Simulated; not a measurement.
# ZrO₂: single-point calculation (part 2 of 2)

The same run, continued: ZrO₂ (21 atoms in the cell); DFT, PBEsol, plane waves, PAW, Ueff = 40 eV on Zr d, no spin polarisation; cutoff 420 eV, 1×1×9 k-mesh, Gaussian smearing of 0.05 eV. The structure derives from an entry of the Crystallography Open Database. Some settings of this run were made unusual or wrong on purpose.

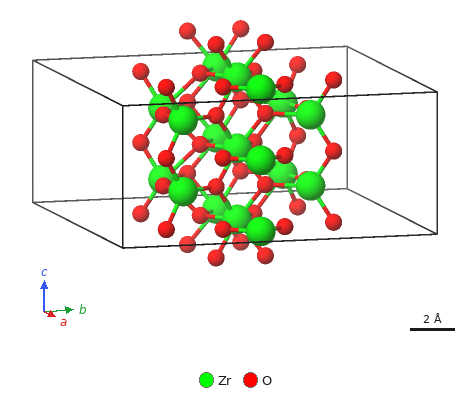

Figure 1. The structure as given in the input (ball-and-stick view of the 2 repeat of the cell, with the vacuum cut short, seen slightly off an axis; bonded neighbours outside the cell are drawn too). An atom can appear more than once, as a periodic image.

### Output, continued
```
--- Forces (eV/Å), atoms counted from 1 ---
  atom   1  Zr     5.04935011     0.00000000     0.00000000
  atom   2  O     -6.17215937     7.04083957     0.00000000
  atom   3  O      2.47658536    -4.81953664     0.00000000
  atom   4  O     -0.09032300     0.56576190     0.00000000
  atom   5  O     -2.07375672    -2.05211732     0.00000000
  atom   6  Zr     0.44234415     0.50306103     0.00000000
  atom   7  Zr     0.44234415    -0.50306103     0.00000000
  atom   8  O     -2.07375672     2.05211732     0.00000000
  atom   9  O     -0.09032300    -0.56576190     0.00000000
  atom  10  O      2.47658536     4.81953664     0.00000000
  atom  11  O     -6.17215937    -7.04083957     0.00000000
  atom  12  Zr     5.63812882    -1.07127166     0.00000000
  atom  13  Zr     5.63812882     1.07127166     0.00000000
  atom  14  O     -1.89477014    -1.07389353     0.00000000
  atom  15  O     -3.32144615     4.36548723     0.00000000
  atom  16  O     -0.78378529    -2.54712901     0.00000000
  atom  17  Zr    -7.77184361     0.00000000     0.00000000
  atom  18  Zr    14.28143394     0.00000000     0.00000000
  atom  19  O     -0.78378529     2.54712901     0.00000000
  atom  20  O     -3.32144615    -4.36548723     0.00000000
  atom  21  O     -1.89477014     1.07389353     0.00000000
  max |Σ_I F_I| component: 5.76e-4 eV/Å
--- Stress (GPa, compression-positive) ---
       19.534502       0.000000       0.000000
        0.000000      20.058267       0.000000
        0.000000       0.000000      28.085666
  P = ⅓ Tr σ = 22.5595 GPa (225.595 kbar)
--- Band table (eV; the first three rows and the last of 5) ---
  k-point 0: bands = ["-56.5084", "-55.3430", "-55.1851", "-54.1302", "-54.1225", "-53.8747", "-53.8727", "-34.4956", "-34.4464", "-34.4300", "-33.4485", "-33.2171", "-33.1339", "-33.0803", "-33.0556", "-32.8451", "-32.0958", "-32.0928", "-32.0111", "-31.9992", "-31.8674", "-31.8673", "-31.8429", "-31.8166", "-31.7243", "-31.7228", "-31.5990", "-31.5982", "-19.3194", "-18.2343", "-17.9667", "-17.2595", "-17.2390", "-16.6533", "-16.5971", "-16.4122", "-16.1431", "-16.0107", "-15.4463", "-15.3785", "-14.8080", "-14.8060", "-5.9693", "-5.5560", "-5.0646", "-4.9894", "-4.8518", "-4.5532", "-4.2090", "-4.1906", "-4.0020", "-3.7882", "-3.4869", "-3.4802", "-3.3158", "-3.3128", "-3.2395", "-3.1620", "-3.0292", "-2.8142", "-2.6172", "-2.4464", "-2.4323", "-2.3362", "-2.3357", "-2.3030", "-2.1252", "-1.8651", "-1.8077", "-1.3082", "-1.3048", "-1.2279", "-1.1535", "-1.1494", "-1.1482", "-1.0632", "-0.9591", "-0.9045", "-0.8824", "-0.8140", "-0.7399", "-0.7296", "-0.7024", "-0.7020", "-0.5391", "2.3987", "2.5603", "2.9528", "4.0569", "4.5375", "4.5412", "4.8923", "4.9208", "5.1831", "5.2022", "5.5763", "6.0079", "6.1434", "6.1802", "6.3192", "6.6347", "6.8216", "6.9431", "6.9735", "7.1115"]
  k-point 1: bands = ["-56.5269", "-55.3518", "-55.1981", "-54.1436", "-54.1345", "-53.8872", "-53.8839", "-34.4874", "-34.4685", "-34.4219", "-33.4369", "-33.1967", "-33.1336", "-33.0930", "-33.0603", "-32.8865", "-32.0864", "-32.0848", "-32.0030", "-31.9948", "-31.9066", "-31.9044", "-31.8280", "-31.8074", "-31.7167", "-31.7167", "-31.6439", "-31.6407", "-19.1994", "-18.1257", "-17.8218", "-17.2110", "-17.1457", "-16.6034", "-16.5428", "-16.3148", "-16.0411", "-15.9055", "-15.3071", "-15.2447", "-14.7412", "-14.7373", "-5.9170", "-5.4894", "-5.1011", "-4.9527", "-4.8332", "-4.5518", "-4.4051", "-4.2588", "-3.9541", "-3.7614", "-3.6206", "-3.5968", "-3.3913", "-3.3736", "-3.2133", "-3.1374", "-2.9825", "-2.7857", "-2.7319", "-2.5663", "-2.5171", "-2.4806", "-2.2081", "-2.1553", "-2.0952", "-1.8424", "-1.7112", "-1.5650", "-1.5552", "-1.3627", "-1.3345", "-1.1595", "-1.1073", "-1.0358", "-0.8829", "-0.8769", "-0.8676", "-0.8082", "-0.7847", "-0.7661", "-0.6827", "-0.6819", "-0.5194", "2.7783", "2.8704", "3.2196", "4.2724", "4.6640", "4.8347", "5.0969", "5.1214", "5.4112", "5.4247", "5.7315", "6.2051", "6.3122", "6.3224", "6.5665", "6.8183", "6.9835", "7.0988", "7.1521", "7.3078"]
  k-point 2: bands = ["-56.5544", "-55.3610", "-55.2126", "-54.1582", "-54.1472", "-53.9050", "-53.8905", "-34.5404", "-34.4723", "-34.4076", "-33.4159", "-33.2298", "-33.1575", "-33.1102", "-33.0195", "-33.0044", "-32.0830", "-32.0818", "-32.0474", "-32.0462", "-31.9519", "-31.9435", "-31.8229", "-31.8220", "-31.7558", "-31.7391", "-31.6979", "-31.6946", "-18.8652", "-17.8595", "-17.5124", "-17.0983", "-16.9405", "-16.5453", "-16.4414", "-16.0647", "-15.8071", "-15.6930", "-14.9823", "-14.9425", "-14.5946", "-14.5779", "-5.8892", "-5.3574", "-5.1752", "-4.9175", "-4.8195", "-4.6201", "-4.5509", "-4.4693", "-4.1868", "-3.8888", "-3.8068", "-3.7916", "-3.4701", "-3.3462", "-3.3037", "-3.1083", "-2.8955", "-2.8344", "-2.7982", "-2.6277", "-2.5900", "-2.4858", "-2.2725", "-2.1572", "-2.1012", "-2.0113", "-1.9347", "-1.8672", "-1.6869", "-1.5633", "-1.3319", "-1.2099", "-1.1947", "-0.9796", "-0.9596", "-0.9492", "-0.8145", "-0.7643", "-0.7035", "-0.6639", "-0.6169", "-0.6090", "-0.4939", "3.5183", "3.5404", "3.9660", "4.8673", "5.0177", "5.5653", "5.5729", "5.6890", "5.9324", "6.1047", "6.1888", "6.6555", "6.6681", "6.8601", "6.9595", "7.1374", "7.3227", "7.4520", "7.5398", "7.7019"]
  k-point 4: bands = ["-56.4973", "-55.3114", "-55.1400", "-54.0858", "-54.0803", "-53.8389", "-53.8151", "-34.7601", "-34.4604", "-34.3969", "-33.5357", "-33.3985", "-33.3029", "-33.1141", "-33.0904", "-32.9721", "-32.3756", "-32.3756", "-32.1179", "-32.1170", "-32.0493", "-32.0457", "-31.9303", "-31.9268", "-31.7462", "-31.7353", "-31.6841", "-31.6770", "-17.9098", "-17.4442", "-17.1380", "-16.9892", "-16.6599", "-16.5004", "-16.3862", "-15.5945", "-15.3839", "-15.3662", "-14.6232", "-14.6226", "-14.3850", "-14.3818", "-6.0335", "-5.5549", "-5.1411", "-5.0711", "-4.8942", "-4.8138", "-4.7159", "-4.6951", "-4.4451", "-4.1585", "-4.0205", "-3.9387", "-3.5965", "-3.3782", "-3.2926", "-3.2173", "-3.0614", "-2.8982", "-2.8049", "-2.7257", "-2.6377", "-2.5660", "-2.4493", "-2.4483", "-2.3545", "-2.1487", "-2.1050", "-1.8950", "-1.8488", "-1.6529", "-1.6359", "-1.5580", "-1.0799", "-1.0454", "-0.9587", "-0.9196", "-0.9092", "-0.5851", "-0.5843", "-0.5363", "-0.5343", "-0.5069", "0.0428", "2.0649", "5.0712", "5.1562", "6.0582", "6.2479", "6.5925", "6.7555", "6.8848", "7.2429", "7.3680", "7.5118", "7.6155", "7.7235", "7.7935", "8.1272", "8.1529", "8.2705", "8.2984", "8.6397", "8.6937"]
Occupation matrices written to [file]
```

The run was set up as follows.

### Input file
```yaml
crystal:
  lattice:
    - [16.2, 0.0, 0.0]
    - [0.0, 16.9, 0.0]
    - [0.0, 0.0, 3.2878823538]
  atoms:
    - { symbol: Zr, position: [0.4995258846, 0.5, 0.0] }
    - { symbol: O, position: [0.6688974998, 0.5869602219, 0.0] }
    - { symbol: O, position: [0.6286092785, 0.26410555, 0.0] }
    - { symbol: O, position: [0.5366397969, 0.5693861997, 0.5] }
    - { symbol: O, position: [0.4797930704, 0.2979467921, 0.5] }
    - { symbol: Zr, position: [0.3590113836, 0.669187496, 0.5] }
    - { symbol: Zr, position: [0.3590113836, 0.330812504, 0.5] }
    - { symbol: O, position: [0.4797930704, 0.7020532079, 0.5] }
    - { symbol: O, position: [0.5366397969, 0.4306138003, 0.5] }
    - { symbol: O, position: [0.6286092785, 0.73589445, 0.0] }
    - { symbol: O, position: [0.6688974998, 0.4130397781, 0.0] }
    - { symbol: Zr, position: [0.5974215305, 0.6797758735, 0.5] }
    - { symbol: Zr, position: [0.5974215305, 0.3202241265, 0.5] }
    - { symbol: O, position: [0.27066792, 0.4249485689, 0.5] }
    - { symbol: O, position: [0.3213338055, 0.7210732807, 1.0] }
    - { symbol: O, position: [0.399880178, 0.4244539382, 1.0] }
    - { symbol: Zr, position: [0.2971695949, 0.5, 1.0] }
    - { symbol: Zr, position: [0.7367010409, 0.5, 0.0] }
    - { symbol: O, position: [0.399880178, 0.5755460618, 1.0] }
    - { symbol: O, position: [0.3213338055, 0.2789267193, 1.0] }
    - { symbol: O, position: [0.27066792, 0.5750514311, 0.5] }
basis:
  ecutwfc: 420
kpoints:
  mp_grid: { grid: [1, 1, 9] }
hamiltonian:
  xc: pbesol
  hubbard: { sites: [{ species: Zr, l: d, u_eff: 40.0 }] }
scf:
  occupations: { method: gaussian, width: 0.05 }
  max_iter: 75
output:
  forces: true
  eigenvalues: true
  stress: true
```

Launched with:
```bash
dft run input.yaml --threads 4 --pin off --max-ram 11264MiB --backend cpu --events-out ev --progress --plain --runs-dir out
```

### What the run reported

- outcome: converged
- electrons treated: 168
- free energy: −36626.0334 eV
- Fermi energy: −0.513 eV
- gap on the k-point mesh: none (metallic)
- largest force (length of the vector): 14.281 eV/Å
- hardware: 4 threads of Arm Neoverse V2, 24 GiB of memory available, shared host
- wall time: 61 s (CPU time 3.9 min)
- peak memory: 2.2 GiB

### What went wrong

A setting was made wrong on purpose: an enormous or negative U (`hamiltonian.hubbard`). Such a U lies far outside the physical range. The program still converged; that alone doesn't make its numbers results for the intended system.
